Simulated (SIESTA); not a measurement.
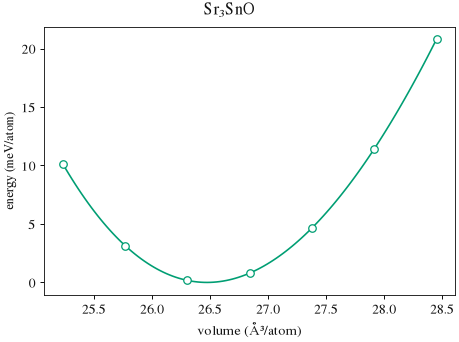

The plot gives the computed energy against volume for Sr₃SnO, space group Pm-3m (No. 221).

Cell as given: a = 5.120 Å, b = 5.120 Å, c = 5.120 Å, α = 90.00°, β = 90.00°, γ = 90.00°; 5 atoms.

How it was computed, with SIESTA 5.4.2: DFT in numerical atomic orbitals with pseudopotentials, no spin polarisation; energies at scaled volumes of the given cell, shape and fractions fixed, counted from the fit's minimum, third-order Birch-Murnaghan fit. Level: PBEsol.

- k mesh: 5×5×5
- occupations: Fermi–Dirac
- smearing width: 0.05 eV
- potentials: PseudoDojo 0.4 standard, converted to PSML, two zetas on semicore shells
- program settings: basis DZP, mesh cutoff 800 Ry

The numbers behind the figure:

| volume (Å³/atom) | energy (meV/atom) |
| --- | --- |
| 25.23 | 10.15 |
| 25.77 | 3.15 |
| 26.31 | 0.19 |
| 26.84 | 0.78 |
| 27.38 | 4.65 |
| 27.92 | 11.44 |
| 28.45 | 20.81 |

The PBEsol equation of state behind this (5 atoms in its input) took 9.2 min of wall time on one thread of AMD EPYC 9R45 (Zen 5). The host was shared with other jobs, which can slow a run.
